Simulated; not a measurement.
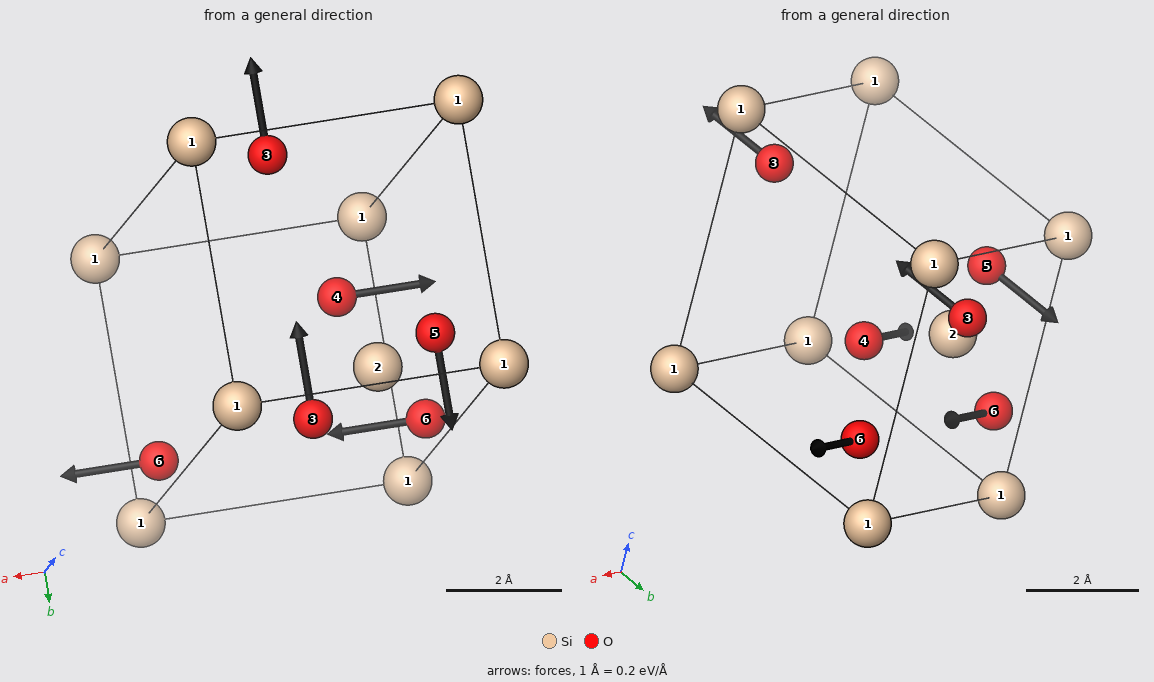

An orthographic spheres-only view of the structure, from two general directions. The edges of the cell (the run's own, in a reduced setting) are marked. The arrows are the computed forces on the atoms.

System: SiO2. Electronic-structure method: DFT LDA, scalar-relativistic, plane waves, PAW. Parameters: a plane-wave cutoff of 420 eV, k-points about 0.23 Å⁻¹ apart, Gaussian smearing of 0.02 eV, no spin polarisation.

Is the structure at a minimum of the energy?

No. The atoms still feel forces of up to about 0.29 eV/Å, far above a usual threshold of 0.01 to 0.03 eV/Å.

Name the atom under the greatest force.

All O atoms, about 0.29 eV/Å.

It derives from a structure as deposited in the Crystallography Open Database. Earlier steps of the study may have refined or changed the cell and positions. It went into a calculation with the program.

The LDA single point behind this (6 atoms in its input) took 26 s on one thread of Intel Xeon at 2.5 GHz (Skylake/Cascade Lake), with a peak memory of 0.37 GiB. The host was shared, and the program was a development build.
